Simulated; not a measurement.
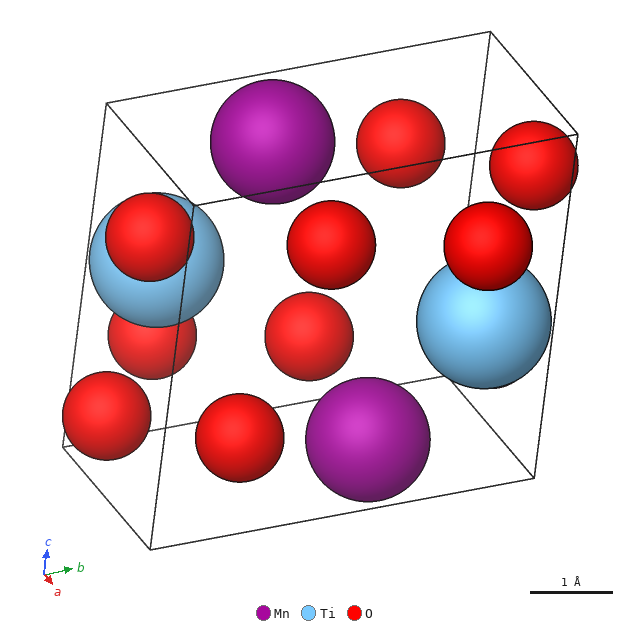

This spheres-only model is shown slightly off an axis. The outline marks the cell (the run's own, in a reduced setting).

```yaml
crystal:
  lattice:
    - [-2.56823, 4.44830, 0.00000]
    - [-5.13645, 0.00000, 0.00000]
    - [-2.56823, 1.48277, 4.75864]
  atoms:
    - { symbol: Mn, position: [0.63998, 0.63998, 0.08006] }
    - { symbol: Mn, position: [0.36002, 0.36002, 0.91994] }
    - { symbol: Ti, position: [0.85242, 0.85242, 0.44274] }
    - { symbol: Ti, position: [0.14758, 0.14758, 0.55726] }
    - { symbol: O, position: [0.78707, 0.43717, 0.73179] }
    - { symbol: O, position: [0.04397, 0.78707, 0.73179] }
    - { symbol: O, position: [0.43717, 0.04397, 0.73179] }
    - { symbol: O, position: [0.21293, 0.56283, 0.26821] }
    - { symbol: O, position: [0.95603, 0.21293, 0.26821] }
    - { symbol: O, position: [0.56283, 0.95603, 0.26821] }
```

Run with an electronic-structure code, DFT, PAW plane waves, PBE+U and these settings: a cutoff energy of 420 eV, k-points about 0.37 Å⁻¹ apart, cold smearing of 0.15 eV, U_eff = 6.71 eV on Mn d, collinear spins. The state is antiferromagnetic.

**What are the atomic charges by Bader's partition?**

Ti +2.22 e; Mn +1.55 e; O -1.26 e.

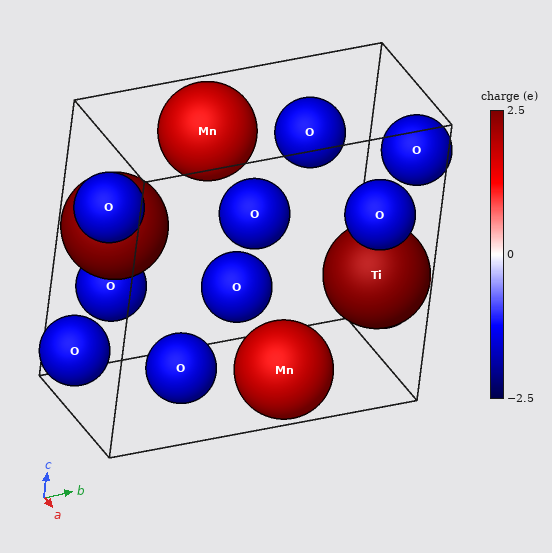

The atoms coloured by those charges.

This is a structure as deposited in the Crystallography Open Database, scaled to 99.9 % of the listed volume, not relaxed. It was run through an electronic-structure code as a DFT input.

At this level of theory the cell isn't at rest (compressed, at 8 GPa), so its distances can differ from those at equilibrium, the more so the softer the solid, and its magnetic state may change on relaxation.

The run behind this (10 atoms in its input) took 2.2 min of wall time on 2 threads (processor not recorded). The program was a development build.
